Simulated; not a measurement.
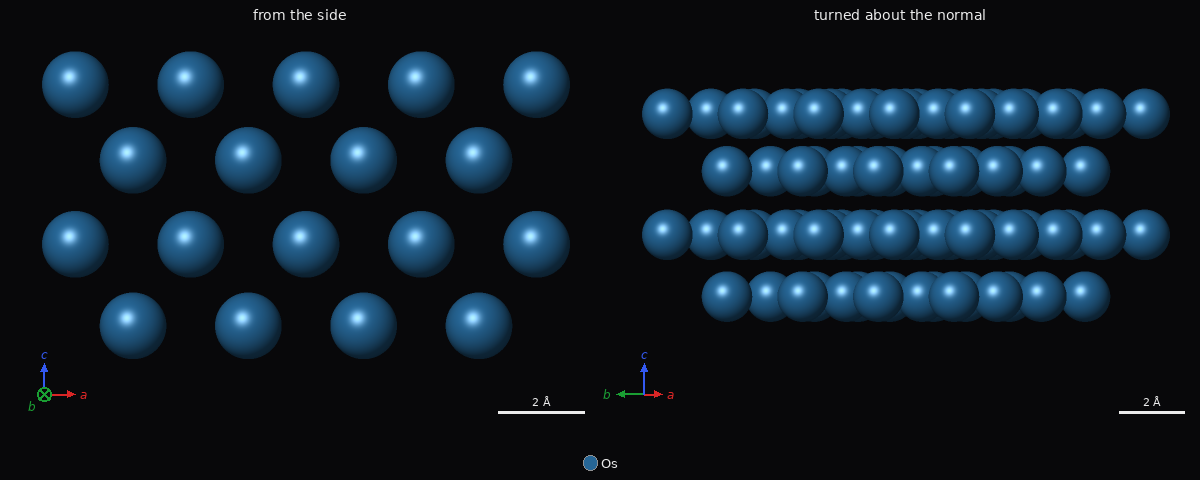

A spheres-only picture of a periodic slab, seen from the side and turned about the normal. The surface normal points up in side views; the vacuum is left out. 4×4 cells are drawn in the plane, with atoms at the edges repeated.

The cell holds 4 Os. The slab was cut from bulk Os (Fm-3m).

**Estimate the thickness.**

About 6 Å from the lowest to the highest atom.

**Count the planes and say what each contains, starting at the top.**

Four planes: Os / Os / Os / Os.

**Give the Miller indices of the face.**

(1 0 0).

Method: DFT PBEsol, scalar-relativistic, plane waves, PAW; plane waves up to 420 eV, an 11×11×1 grid in reciprocal space, Gaussian smearing of 0.1 eV, no spin polarisation.

**How large is the work function at the top and at the bottom?**

5.35 eV on both faces.

The initial geometry was a structure as deposited in the Crystallography Open Database, from which, or from its relaxed cell, a slab was cut. The atoms were relaxed in a fixed cell with DFT PBEsol, scalar-relativistic, plane waves, PAW, but for two held in place.

Some atoms were held in place while the others relaxed, and force components of up to 1.6 eV/Å remain on the held ones.

Timing: a run of the PBEsol relaxation behind this (4 atoms in its input) took 74 s on one thread (processor not recorded). The program was a development build.
